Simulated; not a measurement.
**Single-point calculation, with input and output: C (part 1 of 2)**

System: C (slab, 34 atoms in the cell).
Method: DFT PBEsol, scalar-relativistic, plane waves, PAW, no spin polarisation.

The structure derives from an entry of the Crystallography Open Database. It belongs to a series of runs on one base structure; here: repeats removed: -1.

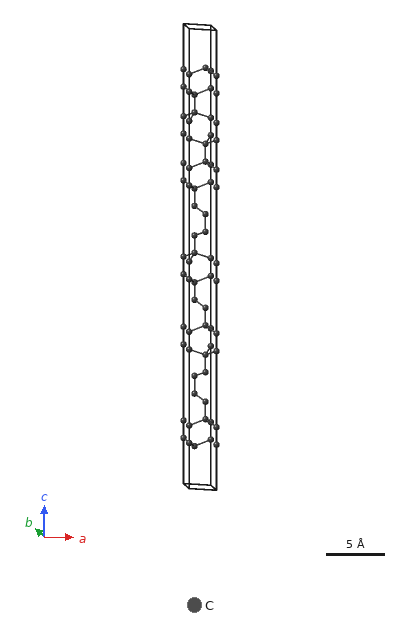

Fig. 1: The input geometry (ball-and-stick view of the cell of the calculation, with the vacuum cut short, seen slightly off an axis). An atom can appear more than once, as a periodic image.

## Summary

- outcome: converged
- electrons treated: 136
- free energy: −8381.2514 eV
- work function, top face: 5.60 eV
- work function, bottom face: 5.60 eV
- Fermi energy: 8.951 eV
- gap on the k-point mesh: none (metallic)
- work function (upper face): 5.60 eV
- largest force (length of the vector): 4.827 eV/Å
- hardware: 2 threads of Arm Neoverse V1, 24 GiB of memory available, shared host
- wall time: 1.9 min (CPU time 3.8 min)
- peak memory: 0.81 GiB

The program warns: the exchange-correlation potential is rough where the density is thin.

## The input
```yaml
crystal:
  lattice:
    - [2.5068463376, 0.0, 0.0]
    - [-1.2534231688, 2.1709926118, 0.0]
    - [0.0, 0.0, 48.5180309006]
  atoms:
    - { symbol: C, position: [0.3333333333, 0.6666666667, 0.1545817062] }
    - { symbol: C, position: [0.0, 0.0, 0.1652368798] }
    - { symbol: C, position: [0.0, 0.0, 0.1969257536] }
    - { symbol: C, position: [0.6666666667, 0.3333333333, 0.2075165802] }
    - { symbol: C, position: [0.6666666667, 0.3333333333, 0.2392054541] }
    - { symbol: C, position: [0.3333333333, 0.6666666667, 0.2498606276] }
    - { symbol: C, position: [0.3333333333, 0.6666666667, 0.2820458552] }
    - { symbol: C, position: [0.6666666667, 0.3333333333, 0.2927043915] }
    - { symbol: C, position: [0.6666666667, 0.3333333333, 0.3243718469] }
    - { symbol: C, position: [0.0, 0.0, 0.3350303832] }
    - { symbol: C, position: [0.0, 0.0, 0.3672156107] }
    - { symbol: C, position: [0.6666666667, 0.3333333333, 0.3778707843] }
    - { symbol: C, position: [0.6666666667, 0.3333333333, 0.4095596581] }
    - { symbol: C, position: [0.3333333333, 0.6666666667, 0.4201504847] }
    - { symbol: C, position: [0.3333333333, 0.6666666667, 0.4518393586] }
    - { symbol: C, position: [0.0, 0.0, 0.4624945321] }
    - { symbol: C, position: [0.0, 0.0, 0.4946797597] }
    - { symbol: C, position: [0.3333333333, 0.6666666667, 0.505338296] }
    - { symbol: C, position: [0.3333333333, 0.6666666667, 0.5370057514] }
    - { symbol: C, position: [0.6666666667, 0.3333333333, 0.5476642877] }
    - { symbol: C, position: [0.6666666667, 0.3333333333, 0.5798495153] }
    - { symbol: C, position: [0.3333333333, 0.6666666667, 0.5905046888] }
    - { symbol: C, position: [0.3333333333, 0.6666666667, 0.6221935626] }
    - { symbol: C, position: [0.0, 0.0, 0.6327843893] }
    - { symbol: C, position: [0.0, 0.0, 0.6644732631] }
    - { symbol: C, position: [0.6666666667, 0.3333333333, 0.6751284367] }
    - { symbol: C, position: [0.6666666667, 0.3333333333, 0.7073136642] }
    - { symbol: C, position: [0.0, 0.0, 0.7179722005] }
    - { symbol: C, position: [0.0, 0.0, 0.7496396559] }
    - { symbol: C, position: [0.3333333333, 0.6666666667, 0.7602981922] }
    - { symbol: C, position: [0.3333333333, 0.6666666667, 0.7924834198] }
    - { symbol: C, position: [0.0, 0.0, 0.8031385933] }
    - { symbol: C, position: [0.0, 0.0, 0.8348274672] }
    - { symbol: C, position: [0.6666666667, 0.3333333333, 0.8454182938] }
basis:
  ecutwfc: 420
kpoints:
  mp_grid: { grid: [12, 12, 1] }
hamiltonian:
  xc: pbesol
scf:
  occupations: { method: gaussian, width: 0.05 }
output:
  forces: true
  stress: true
  eigenvalues: true
  write_density: true
  write_potential: true
  elf: true
  volumetric_format: npy
efield:
  axis: 3
  dipole_correction: true
  ramp_width: 0.04
```

Command:
```bash
dft run input.yaml --threads 2 --pin off --max-ram 5120MiB --backend cpu --events-out ev --progress --plain --runs-dir out
```

## What the program printed
```
Engine: dft, aarch64-unknown-linux-gnu
Pseudopotentials: kind: paw
Pseudopotential: C, paw, valence charge 4, recommended cutoff 420 eV (normal), C.paw
Functional definition: PBEsol
  exchange = pbesol_x
  correlation = pbesol_c
Crystal: 34 atoms, lattice volume = 264.052 Å³
Basis set: ecut = 420 eV, 5137 PW (Γ), exchange–correlation on 36×36×720 points (8 copies of the dense FFT grid, shifted against one another)
Bands: 102, of which v1, the nominal top of the filled ones, is band 68 counted from 1 (67 counted from 0)
Symmetry: 6 space group operations
Space group: P3m1 (ITA 156), of the structure as read, at distance tolerance 6.4e-5 Å
k-points: 19 of 144 (time reversal used)
Non-local potential: C, projectors of the file, l = 0: 2, l = 1: 2, l = 2: 1
PAW form: soft (Blöchl's): semilocal exchange-correlation on the pseudo side does not see the compensation charge
PAW frozen core: C, regenerated for the run's functional, and the local potential with it (the file was generated under x = pbe(κ = 0.804, μ = 0.2195149727645171), c = pbe(β = 0.06672455060314922))
PAW one-centre angular grid: C, 110 points (default); XC on 64 Gauss nodes
Initial density: superposition of atomic densities (neutral atoms: chi_scale 0, normalization atom), corrected by the library's trained network
Initial wavefunctions: pseudopotential atomic-orbital guess
Functional: x = pbesol(κ = 0.804, μ = 0.12345679012345678), c = pbesol(β = 0.046)
SCF iter   1: F=—  HF=-8381.422157 eV  |F-HF|=—  |Δ(HF+E_count)|=         —  Δρ=1.58e-2  dr2=1.05e1  ethr=1.77e-3  p=0.001 e·Å  D=6.63e-4 V/Å  ΔV_dip=-0.03 eV  dr2_dipole=2.29e1  V_vac-E_F(+/−)=6.44/6.47 eV  ⟨swp⟩=8.1  Hψ=10278  notcnv=0  defer=414
efield: sawtooth ramp at fractional position 0.9800 (placed from the atoms, in the widest stretch of the axis that holds none; the zero of the levels goes with the place), width 0.0400; the density the first Hamiltonian is built on has a dipole p = 0.001 e·Å; the dipole correction subtracts the counter field D = 6.63e-4 V/Å, which shifts the + side's vacuum level by -0.03 eV against the − side's; the planar-averaged density in the ramp window peaks in size at 1.1e-4 e/Å³
preconditioner: auto → LDOS  [metal: Δε(μ)=0.006 eV  Ē_g=16.752 eV  σ=0.050 eV  W_gap=0.07  n_scr=36 (ndim 8)  ℏωp=26.6 eV  f_vac=0.251  D(μ)=12.19/eV (n_scr^D=44)  β→1.0]
SCF iter   2: F=—  HF=-8381.354277 eV  |F-HF|=—  |Δ(HF+E_count)|=   6.79e-2  Δρ=8.28e-3  dr2=1.00e0  ethr=1.77e-3  p=-0.002 e·Å  D=-1.20e-3 V/Å  ΔV_dip=0.06 eV  dr2_dipole=6.09e-1  V_vac-E_F(+/−)=6.16/6.10 eV  ⟨swp⟩=2.1  Hψ=2341  notcnv=0  defer=506
SCF iter   3: F=—  HF=-8381.877548 eV  |F-HF|=—  |Δ(HF+E_count)|=   5.23e-1  Δρ=2.34e-2  dr2=8.63e1  ethr=7.36e-4  p=-0.001 e·Å  D=-5.56e-4 V/Å  ΔV_dip=0.03 eV  dr2_dipole=9.18e-3  V_vac-E_F(+/−)=5.87/5.84 eV  ⟨swp⟩=4.2  Hψ=3383  notcnv=0  defer=539  recentre
SCF iter   4: F=—  HF=-8381.311658 eV  |F-HF|=—  |Δ(HF+E_count)|=   5.66e-1  Δρ=6.66e-3  dr2=5.08e-1  ethr=7.36e-4  p=-0.001 e·Å  D=-8.55e-4 V/Å  ΔV_dip=0.04 eV  dr2_dipole=1.03e-1  V_vac-E_F(+/−)=6.03/5.99 eV  ⟨swp⟩=2.6  Hψ=2603  notcnv=0  defer=511
SCF iter   5: F=—  HF=-8381.294504 eV  |F-HF|=—  |Δ(HF+E_count)|=   1.72e-2  Δρ=5.73e-3  dr2=2.99e-1  ethr=3.74e-4  p=-0.001 e·Å  D=-4.67e-4 V/Å  ΔV_dip=0.02 eV  dr2_dipole=1.17e-2  V_vac-E_F(+/−)=5.74/5.72 eV  ⟨swp⟩=2.7  Hψ=2814  notcnv=0  defer=510
SCF iter   6: F=—  HF=-8381.271638 eV  |F-HF|=—  |Δ(HF+E_count)|=   2.29e-2  Δρ=3.90e-3  dr2=1.68e-1  ethr=2.20e-4  p=-0.000 e·Å  D=-2.94e-4 V/Å  ΔV_dip=0.01 eV  dr2_dipole=2.86e-2  V_vac-E_F(+/−)=5.55/5.53 eV  ⟨swp⟩=3.4  Hψ=2544  notcnv=0  defer=505
SCF iter   7: F=—  HF=-8381.265693 eV  |F-HF|=—  |Δ(HF+E_count)|=   5.94e-3  Δρ=2.81e-3  dr2=1.09e-1  ethr=1.24e-4  p=-0.000 e·Å  D=-2.30e-4 V/Å  ΔV_dip=0.01 eV  dr2_dipole=2.33e-3  V_vac-E_F(+/−)=5.41/5.40 eV  ⟨swp⟩=3.5  Hψ=2470  notcnv=0  defer=502
SCF iter   8: F=—  HF=-8381.270805 eV  |F-HF|=—  |Δ(HF+E_count)|=   5.11e-3  Δρ=2.11e-3  dr2=1.39e-1  ethr=8.02e-5  p=-0.000 e·Å  D=-1.88e-4 V/Å  ΔV_dip=0.01 eV  dr2_dipole=1.77e-3  V_vac-E_F(+/−)=5.36/5.35 eV  ⟨swp⟩=2.9  Hψ=2334  notcnv=0  defer=496
SCF iter   9: F=—  HF=-8381.267202 eV  |F-HF|=—  |Δ(HF+E_count)|=   3.60e-3  Δρ=1.72e-3  dr2=1.26e-1  ethr=8.02e-5  p=-0.000 e·Å  D=-1.27e-4 V/Å  ΔV_dip=0.01 eV  dr2_dipole=8.65e-3  V_vac-E_F(+/−)=5.33/5.33 eV  ⟨swp⟩=2.6  Hψ=2104  notcnv=0  defer=496
SCF iter  10: F=—  HF=-8381.265457 eV  |F-HF|=—  |Δ(HF+E_count)|=   1.74e-3  Δρ=1.37e-3  dr2=1.11e-1  ethr=8.02e-5  p=-0.000 e·Å  D=-1.03e-4 V/Å  ΔV_dip=0.00 eV  dr2_dipole=1.35e-4  V_vac-E_F(+/−)=5.32/5.31 eV  ⟨swp⟩=1.4  Hψ=1446  notcnv=0  defer=494
SCF iter  11: F=—  HF=-8381.258520 eV  |F-HF|=—  |Δ(HF+E_count)|=   6.94e-3  Δρ=1.25e-3  dr2=6.57e-2  ethr=8.02e-5  p=-0.000 e·Å  D=-8.55e-5 V/Å  ΔV_dip=0.00 eV  dr2_dipole=8.87e-6  V_vac-E_F(+/−)=5.36/5.35 eV  ⟨swp⟩=2.8  Hψ=1858  notcnv=0  defer=498
SCF iter  12: F=—  HF=-8381.252479 eV  |F-HF|=—  |Δ(HF+E_count)|=   6.04e-3  Δρ=7.44e-4  dr2=1.11e-2  ethr=4.83e-5  p=0.000 e·Å  D=6.47e-5 V/Å  ΔV_dip=-0.00 eV  dr2_dipole=5.18e-4  V_vac-E_F(+/−)=5.37/5.37 eV  ⟨swp⟩=2.0  Hψ=2457  notcnv=0  defer=497
SCF iter  13: F=—  HF=-8381.251694 eV  |F-HF|=—  |Δ(HF+E_count)|=   7.85e-4  Δρ=5.01e-4  dr2=5.68e-3  ethr=8.16e-6  p=0.000 e·Å  D=9.71e-5 V/Å  ΔV_dip=-0.00 eV  dr2_dipole=8.79e-5  V_vac-E_F(+/−)=5.38/5.39 eV  ⟨swp⟩=2.3  Hψ=2094  notcnv=0  defer=494
SCF iter  14: F=—  HF=-8381.251255 eV  |F-HF|=—  |Δ(HF+E_count)|=   4.39e-4  Δρ=5.08e-4  dr2=2.79e-3  ethr=4.17e-6  p=0.000 e·Å  D=1.31e-4 V/Å  ΔV_dip=-0.01 eV  dr2_dipole=5.30e-4  V_vac-E_F(+/−)=5.41/5.42 eV  ⟨swp⟩=2.1  Hψ=1969  notcnv=0  defer=494
SCF iter  15: F=—  HF=-8381.251222 eV  |F-HF|=—  |Δ(HF+E_count)|=   3.32e-5  Δρ=3.24e-4  dr2=1.28e-3  ethr=2.05e-6  p=0.000 e·Å  D=1.34e-4 V/Å  ΔV_dip=-0.01 eV  dr2_dipole=3.35e-4  V_vac-E_F(+/−)=5.49/5.49 eV  ⟨swp⟩=2.4  Hψ=2114  notcnv=0  defer=493
SCF iter  16: F=—  HF=-8381.251327 eV  |F-HF|=—  |Δ(HF+E_count)|=   1.05e-4  Δρ=2.47e-4  dr2=3.60e-4  ethr=9.44e-7  p=0.000 e·Å  D=1.60e-4 V/Å  ΔV_dip=-0.01 eV  dr2_dipole=9.95e-7  V_vac-E_F(+/−)=5.55/5.55 eV  ⟨swp⟩=2.9  Hψ=2177  notcnv=0  defer=492
SCF iter  17: F=—  HF=-8381.251453 eV  |F-HF|=—  |Δ(HF+E_count)|=   1.26e-4  Δρ=1.57e-4  dr2=1.67e-4  ethr=2.65e-7  p=0.000 e·Å  D=1.89e-4 V/Å  ΔV_dip=-0.01 eV  dr2_dipole=2.67e-6  V_vac-E_F(+/−)=5.58/5.59 eV  ⟨swp⟩=2.6  Hψ=2446  notcnv=0  defer=492
SCF iter  18: F=—  HF=-8381.251482 eV  |F-HF|=—  |Δ(HF+E_count)|=   2.85e-5  Δρ=9.44e-5  dr2=6.61e-5  ethr=1.23e-7  p=0.000 e·Å  D=2.14e-4 V/Å  ΔV_dip=-0.01 eV  dr2_dipole=5.56e-6  V_vac-E_F(+/−)=5.59/5.60 eV  ⟨swp⟩=2.1  Hψ=2140  notcnv=0  defer=492
SCF iter  19: F=—  HF=-8381.251414 eV  |F-HF|=—  |Δ(HF+E_count)|=   6.72e-5  Δρ=6.32e-5  dr2=2.57e-5  ethr=4.86e-8  p=0.000 e·Å  D=2.35e-4 V/Å  ΔV_dip=-0.01 eV  dr2_dipole=1.86e-7  V_vac-E_F(+/−)=5.59/5.61 eV  ⟨swp⟩=2.2  Hψ=2474  notcnv=0  defer=495
SCF iter  20: F=—  HF=-8381.251413 eV  |F-HF|=—  |Δ(HF+E_count)|=   1.39e-6  Δρ=5.17e-5  dr2=1.54e-5  ethr=1.89e-8  p=0.000 e·Å  D=2.46e-4 V/Å  ΔV_dip=-0.01 eV  dr2_dipole=1.35e-6  V_vac-E_F(+/−)=5.60/5.61 eV  ⟨swp⟩=2.1  Hψ=2159  notcnv=0  defer=495
SCF iter  21: F=—  HF=-8381.251413 eV  |F-HF|=—  |Δ(HF+E_count)|=   4.68e-7  Δρ=4.19e-5  dr2=1.14e-5  ethr=1.13e-8  p=0.000 e·Å  D=2.55e-4 V/Å  ΔV_dip=-0.01 eV  dr2_dipole=1.52e-6  V_vac-E_F(+/−)=5.60/5.61 eV  ⟨swp⟩=2.1  Hψ=1930  notcnv=0  defer=495
SCF iter  22: F=—  HF=-8381.251413 eV  |F-HF|=—  |Δ(HF+E_count)|=   3.30e-7  Δρ=3.53e-5  dr2=1.02e-5  ethr=8.38e-9  p=0.000 e·Å  D=2.59e-4 V/Å  ΔV_dip=-0.01 eV  dr2_dipole=1.04e-6  V_vac-E_F(+/−)=5.60/5.61 eV  ⟨swp⟩=2.0  Hψ=1995  notcnv=0  defer=495
SCF iter  23: F=—  HF=-8381.251412 eV  |F-HF|=—  |Δ(HF+E_count)|=   7.43e-7  Δρ=3.06e-5  dr2=5.61e-6  ethr=7.52e-9  p=0.000 e·Å  D=2.64e-4 V/Å  ΔV_dip=-0.01 eV  dr2_dipole=9.21e-7  V_vac-E_F(+/−)=5.60/5.61 eV  ⟨swp⟩=2.1  Hψ=2019  notcnv=0  defer=495
SCF iter  24: F=—  HF=-8381.251412 eV  |F-HF|=—  |Δ(HF+E_count)|=  2.18e-10  Δρ=2.42e-5  dr2=4.26e-6  ethr=4.13e-9  p=0.000 e·Å  D=2.63e-4 V/Å  ΔV_dip=-0.01 eV  dr2_dipole=4.92e-7  V_vac-E_F(+/−)=5.60/5.61 eV  ⟨swp⟩=1.9  Hψ=1869  notcnv=0  defer=495
SCF iter  25: F=—  HF=-8381.251412 eV  |F-HF|=—  |Δ(HF+E_count)|=   1.63e-7  Δρ=1.38e-5  dr2=2.18e-6  ethr=3.13e-9  p=0.000 e·Å  D=2.57e-4 V/Å  ΔV_dip=-0.01 eV  dr2_dipole=1.12e-7  V_vac-E_F(+/−)=5.60/5.61 eV  ⟨swp⟩=2.1  Hψ=1909  notcnv=0  defer=495
SCF iter  26: F=—  HF=-8381.251412 eV  |F-HF|=—  |Δ(HF+E_count)|=   1.23e-7  Δρ=1.10e-5  dr2=1.71e-6  ethr=1.60e-9  p=0.000 e·Å  D=2.50e-4 V/Å  ΔV_dip=-0.01 eV  dr2_dipole=5.60e-7  V_vac-E_F(+/−)=5.60/5.61 eV  ⟨swp⟩=1.6  Hψ=1797  notcnv=0  defer=495
SCF iter  27: F=—  HF=-8381.251412 eV  |F-HF|=—  |Δ(HF+E_count)|=   4.18e-8  Δρ=9.47e-6  dr2=1.22e-6  ethr=1.26e-9  p=0.000 e·Å  D=2.43e-4 V/Å  ΔV_dip=-0.01 eV  dr2_dipole=8.85e-7  V_vac-E_F(+/−)=5.60/5.61 eV  ⟨swp⟩=1.9  Hψ=1654  notcnv=0  defer=495
SCF iter  28: F=—  HF=-8381.251413 eV  |F-HF|=—  |Δ(HF+E_count)|=   4.19e-8  Δρ=8.76e-6  dr2=1.08e-6  ethr=8.95e-10  p=0.000 e·Å  D=2.38e-4 V/Å  ΔV_dip=-0.01 eV  dr2_dipole=7.48e-7  V_vac-E_F(+/−)=5.60/5.61 eV  ⟨swp⟩=1.9  Hψ=1863  notcnv=0  defer=495
SCF iter  29: F=—  HF=-8381.251413 eV  |F-HF|=—  |Δ(HF+E_count)|=   1.30e-7  Δρ=9.41e-6  dr2=1.06e-6  ethr=7.95e-10  p=0.000 e·Å  D=2.27e-4 V/Å  ΔV_dip=-0.01 eV  dr2_dipole=3.89e-7  V_vac-E_F(+/−)=5.60/5.61 eV  ⟨swp⟩=2.2  Hψ=2213  notcnv=0  defer=495
SCF iter  30: F=—  HF=-8381.251412 eV  |F-HF|=—  |Δ(HF+E_count)|=   2.66e-7  Δρ=5.16e-6  dr2=1.91e-7  ethr=7.79e-10  p=0.000 e·Å  D=2.13e-4 V/Å  ΔV_dip=-0.01 eV  dr2_dipole=4.10e-8  V_vac-E_F(+/−)=5.60/5.61 eV  ⟨swp⟩=2.3  Hψ=2225  notcnv=0  defer=495
SCF iter  31: F=—  HF=-8381.251412 eV  |F-HF|=—  |Δ(HF+E_count)|=   7.05e-8  Δρ=4.21e-6  dr2=1.32e-7  ethr=1.41e-10  p=0.000 e·Å  D=2.10e-4 V/Å  ΔV_dip=-0.01 eV  dr2_dipole=5.69e-9  V_vac-E_F(+/−)=5.60/5.61 eV  ⟨swp⟩=2.6  Hψ=2455  notcnv=0  defer=495
SCF iter  32: F=—  HF=-8381.251412 eV  |F-HF|=—  |Δ(HF+E_count)|=   3.16e-8  Δρ=3.84e-6  dr2=1.02e-7  ethr=7.35e-11  p=0.000 e·Å  D=2.09e-4 V/Å  ΔV_dip=-0.01 eV  dr2_dipole=4.06e-9  V_vac-E_F(+/−)=5.60/5.61 eV  ⟨swp⟩=35.5  Hψ=22675  notcnv=0
SCF iter  33: F=-8381.251413 eV  HF=-8381.251413 eV  |F-HF|=4.74e-8  |Δ(HF+E_count)|=   1.52e-7  Δρ=2.59e-6  dr2=6.11e-8  ethr=7.35e-11  p=0.000 e·Å  D=2.08e-4 V/Å  ΔV_dip=-0.01 eV  dr2_dipole=1.25e-8  V_vac-E_F(+/−)=5.60/5.61 eV  ⟨swp⟩=15.8  Hψ=14154  notcnv=0
SCF 1 converged in 33 iterations: F = -8381.251413 eV  dr2 = 6.11e-8
  greatest PAW one-centre occupation: 0.658 electrons in one spin orbital (limit 2), on the C atom at site 33 (counted from 0), in its partial waves of l = 0
```

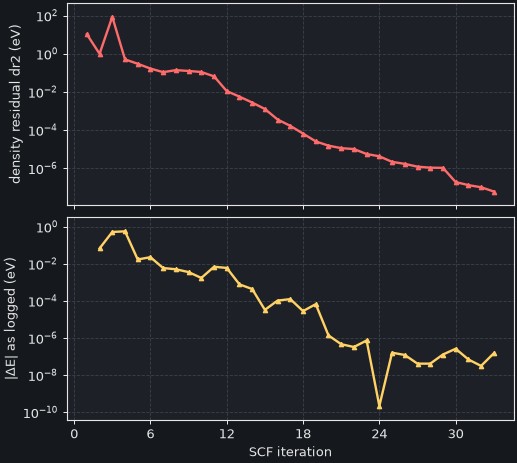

Fig. 2: Convergence of the self-consistent field: density residual dr2 and size of the energy change against the SCF iteration. The residual comes down, with one marked jump up, by a factor of about 90, at step 3.
